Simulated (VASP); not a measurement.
# Energy of Tl along an even scaling of the cell

System: Tl (Im-3m, 1 atom in the cell).
Method: Kohn-Sham DFT of a periodic cell, PBE, VASP PAW PBE potentials, recommended, no spin polarisation (VASP 6.6.1).

The 7 runs differ only in the geometry, by an even scaling of the cell at fixed fractional positions. The structure derives from a Materials Project entry.

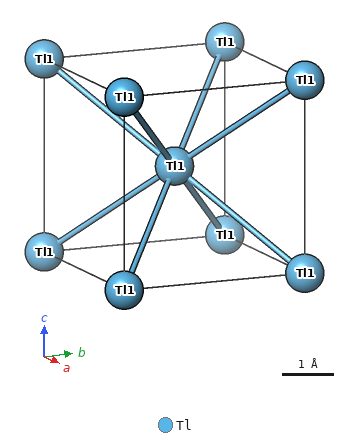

Figure 1. The structure of run 4 (ball-and-stick view of the cell 2 times as large as that of the calculation, set on its symmetry axes, seen slightly off an axis; atoms are numbered from 1 in the order of the input).

## INCAR of run 4
```
  PREC = Accurate
  ENCUT = 520
  EDIFF = 1E-7
  ISMEAR = -1
  SIGMA = 0.05
  LREAL = F
  LASPH = T
  NELM = 80
  ALGO = Normal
  ISIF = 2
  LWAVE = F
  LCHARG = T
  GGA = PE
  LELF = T
  LVHAR = T
  NBANDS = 12
```

## KPOINTS of run 4
```
regular mesh
0
Gamma
  10 10 10
```

## POSCAR of run 4
```
Tl
1.0
   -1.9559951735      1.9559951735      1.9559951735
    1.9559951735     -1.9559951735      1.9559951735
    1.9559951735      1.9559951735     -1.9559951735
Tl
1
Direct
    0.0000000000      0.0000000000      0.0000000000
```

Command:
```bash
cat potpaw_PBE.64/Tl_d/POTCAR > POTCAR
mpirun -np 1 vasp_std > vasp.out
```

Lattice vectors (Å) and fractional positions of run 4:
```
  -1.955995    1.955995    1.955995
   1.955995   -1.955995    1.955995
   1.955995    1.955995   -1.955995
Tl  0.000000  0.000000  0.000000
```

Run 6 has the same physical settings and fractional positions; its lattice vectors (Å) are:
```
  -1.981735    1.981735    1.981735
   1.981735   -1.981735    1.981735
   1.981735    1.981735   -1.981735
```

## Results, with one run withheld

| run | volume per atom (Å³) | free energy per atom, from the lowest run given (meV) | pressure (GPa) |
| --- | --- | --- | --- |
| 1 | 28.138 | 33.88 | 3.78 |
| 2 | 28.737 | 21.21 | 2.85 |
| 3 | 29.335 | 11.80 | 2.03 |
| 4 | 29.934 | 5.29 | 1.30 |
| 5 | 30.533 | 1.34 | 0.65 |
| 6 | 31.131 | ? | ? |
| 7 | 31.730 | 0.00 | −0.42 |

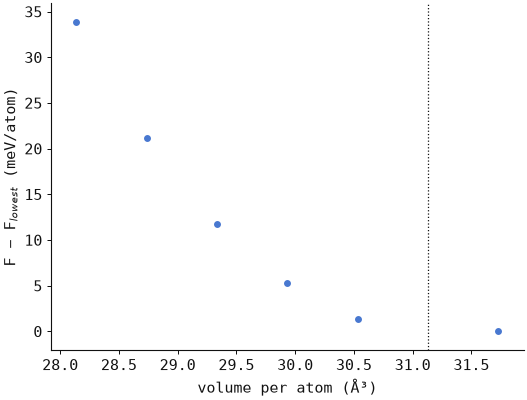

Figure 2. Free energy per atom of the runs given; the dotted line marks run 6.

Fit the runs given and predict run 6.

A cubic polynomial in V^(−2/3) (the Birch–Murnaghan form), fitted to the 6 runs given, misses them by at most 0.01 meV per atom. With x = V^(−2/3) − 0.10428 Å⁻², it reads F = 7.5537 + 4440 x + 6.3067e+05 x² + 3.8387e+06 x³ (meV per atom). At run 6 it gives −0.34 meV per atom, and the run itself gives −0.34. The slope of the fit gives a pressure −dF/dV of 0.17 GPa there, and the run prints 0.09 GPa. The two needn't agree exactly: the fit is approximate, and the printed stress carries an error of its own. The fit has its minimum at 31.322 Å³ per atom, where V d²F/dV² gives 27.1 GPa: the bulk modulus at this level, since symmetry fixes the shape and the positions.

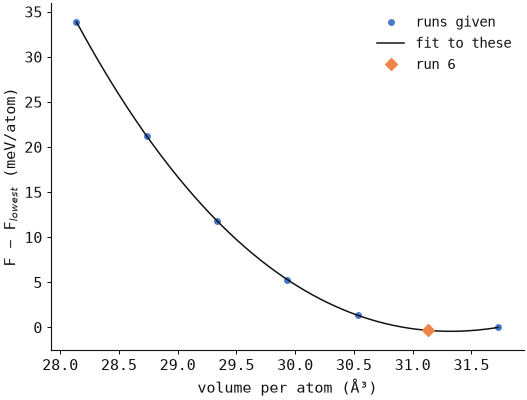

Figure 3. The fit and the withheld run.

## OSZICAR and lines of OUTCAR (run 6)
```
N       E                     dE             d eps       ncg     rms          rms(c)
DAV:   1     0.481138872788E+02    0.48114E+02   -0.65820E+03  1216   0.928E+02
DAV:   2    -0.163818061087E+01   -0.49752E+02   -0.48710E+02  1272   0.208E+02
DAV:   3    -0.224952792211E+01   -0.61135E+00   -0.61098E+00  1336   0.204E+01
DAV:   4    -0.225230998007E+01   -0.27821E-02   -0.27819E-02  1284   0.161E+00
DAV:   5    -0.225234461116E+01   -0.34631E-04   -0.34631E-04  1328   0.173E-01    0.168E+00
DAV:   6    -0.223367258586E+01    0.18672E-01   -0.30438E-02  1240   0.160E+00    0.122E+00
DAV:   7    -0.223053686860E+01    0.31357E-02   -0.10003E-02  1260   0.906E-01    0.538E-01
DAV:   8    -0.223040207030E+01    0.13480E-03   -0.38803E-04  1272   0.186E-01    0.295E-02
DAV:   9    -0.223040599621E+01   -0.39259E-05   -0.41896E-06  1284   0.196E-02    0.980E-03
DAV:  10    -0.223040842285E+01   -0.24266E-05   -0.20767E-06  1260   0.135E-02    0.644E-04
DAV:  11    -0.223040842908E+01   -0.62312E-08   -0.38267E-08   752   0.143E-03
   1 F= -.22304084E+01 E0= -.22290827E+01  d E =-.265136E-02
[... from OUTCAR:]
  free energy    TOTEN  =        -2.23040843 eV
  energy without entropy =       -2.22775707  energy(sigma->0) =       -2.22908275
 E-fermi :   5.6858     XC(G=0):  -9.7752     alpha+bet :-10.8539
  free  energy   TOTEN  =        -2.2304084291 eV
  energy  without entropy=       -2.2277570674  energy(sigma->0) =       -2.22908275
```

Notes: Spin–orbit coupling is left out, which matters for Tl.

Wall times: PBE single point, 10 s; PBE equation of state (6 runs), 10 to 19 s each. They ran on one MPI rank of Intel Xeon Platinum 8488C (Sapphire Rapids). Each time covers all that its run computed. The hosts were shared with other jobs, which can slow a run.
